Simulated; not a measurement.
# Al4Ga4HN8 (cell charge −1, with a compensating background) (cell with a defect): what the fields show

```yaml
crystal:
  lattice:
    - [0.00000, 0.00000, -5.14278]
    - [3.17222, -5.49445, 0.00000]
    - [-6.34444, 0.00000, 0.00000]
  atoms:
    - { symbol: Al, position: [0.99847, 0.00110, 0.00055] }
    - { symbol: Al, position: [0.99847, 0.50129, 0.00055] }
    - { symbol: Al, position: [0.02591, 0.00123, 0.50061] }
    - { symbol: Al, position: [0.99847, 0.50129, 0.50074] }
    - { symbol: Ga, position: [0.49418, 0.33456, 0.16728] }
    - { symbol: Ga, position: [0.51287, 0.82708, 0.15232] }
    - { symbol: Ga, position: [0.51287, 0.34952, 0.67476] }
    - { symbol: Ga, position: [0.51287, 0.82708, 0.67476] }
    - { symbol: N, position: [0.87764, 0.33456, 0.16728] }
    - { symbol: N, position: [0.90461, 0.83884, 0.17583] }
    - { symbol: N, position: [0.90461, 0.32601, 0.66300] }
    - { symbol: N, position: [0.90461, 0.83884, 0.66300] }
    - { symbol: N, position: [0.36134, 0.01087, 0.00544] }
    - { symbol: N, position: [0.36134, 0.49640, 0.00544] }
    - { symbol: N, position: [0.39492, 0.00123, 0.50061] }
    - { symbol: N, position: [0.36134, 0.49640, 0.49097] }
    - { symbol: H, position: [0.63823, 0.66789, 0.83395] }
```

The calculation used DFT PBE, scalar-relativistic, plane waves, PAW.

In a PAW calculation such maps are meaningful between the atoms, not at the nuclei.

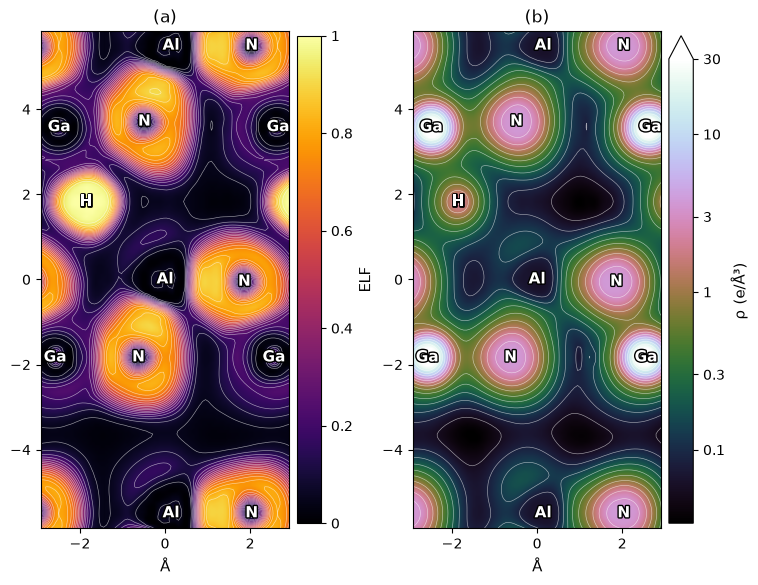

Figure 1. (a) ELF; (b) valence pseudo-density on the (011) plane of the calculation cell.

> Read the bonding off the picture.

The plane passes through Al, Ga, N and H nuclei. Ga–H (1.86 Å): the density is about 0.47 e/Å³ at the midpoint; the ELF climbs to about 1 towards the hydrogen. Al–N (1.87 Å): the density is about 0.73 e/Å³ at the midpoint; the ELF peaks at about 0.90 between the atoms; a polar covalent bond. Ga–N (1.91 Å): ρ is about 0.81 e/Å³ halfway; the ELF peaks at about 0.85 in the valence shell of N, 0.6 Å from its nucleus, and is about 0.50 at the midpoint. Al–N (1.93 Å): ρ is about 0.64 e/Å³ halfway; the ELF peaks at about 0.90 between the atoms: a polar covalent bond. Ga–N (1.97 Å): the density is about 0.71 e/Å³ at the midpoint; the ELF peaks at about 0.85 in the valence shell of N, 0.7 Å from its nucleus, and is about 0.45 at the midpoint. Between the atoms the lowest density in this plane is 0.03 e/Å³.

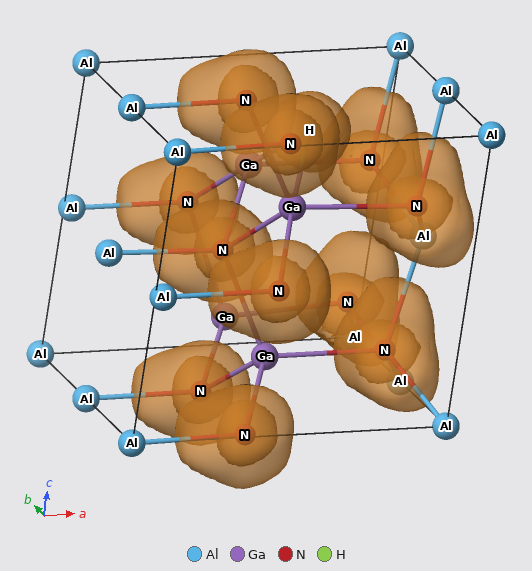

Figure 2. Isosurface of the ELF at 0.75 (orange), seen slightly off an axis. Core shells and regions of very low density are left out. Sticks mark near contacts.

> Identify the bonds, lone pairs and shells in this picture.

The surface consists of one region around a hydrogen nucleus and eight regions on N in which the atom's valence shell and bonds are merged, counted in one cell of 17 atoms. Any copies at cell faces, edges or corners count once.

> Metal or insulator at this level of theory?

It is gapped, with a Kohn–Sham gap of 1.9 eV on the k-point mesh, an upper bound to the gap of this method.

Time and hardware: a run of the PBE relaxation behind this (17 atoms in its input) took 51 s of wall time on 4 threads of Arm Neoverse V2, with a peak memory of 0.67 GiB. The command was `dft run input.yaml --threads 4 --pin off --max-ram 10240MiB --backend cpu --events-out ev --progress --plain --runs-dir out`. The host was shared, so the time is rough. The program was a development build.
